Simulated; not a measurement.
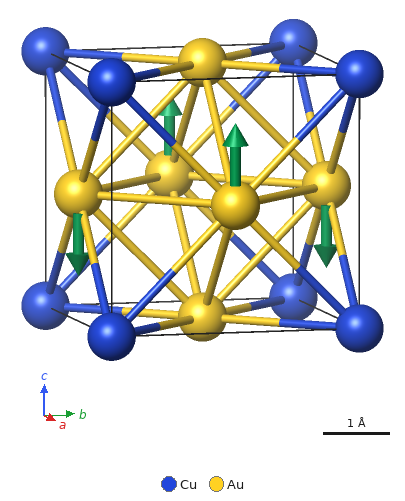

The lowest optical mode of a crystal of CuAu3, space group Pm-3m (No. 221), at the zone centre. The green arrows are the displacements of the atoms (eigenvector over the root of the mass), of arbitrary overall length and sign. A ball-and-stick model of the cell of the calculation, seen slightly off an axis.

The calculation used an electronic-structure code, DFT LDA, scalar-relativistic, plane waves, PAW. (plane-wave cutoff 420 eV; k-point mesh 10 × 10 × 10; occupations fermi dirac; smearing width 0.15 eV; no spin polarisation)

The frequencies depend somewhat on the k-mesh and the smearing.

**Is the structure stable against all modes at this point?**

Yes: this softest mode has a real frequency, and so have all others here. That speaks for this wave vector alone: the rest of the zone isn't judged here. This is the T₂u mode (triply degenerate; one member of the set is drawn) at 89 cm⁻¹, the lowest optical level, silent by symmetry (neither infrared- nor Raman-active). The Cu atoms stay at rest; atoms of one kind move against one another, with no net shift of their sublattice.

A run of the LDA phonon calculation behind this took 4.4 min of wall time on one thread of Arm Neoverse V2, with a peak memory of 1.8 GiB. The command was `dft run input.yaml --threads 1 --pin off --max-ram 3072MiB --backend cpu --events-out ev --progress --plain --runs-dir out`. The host was shared, and the program was a development build.
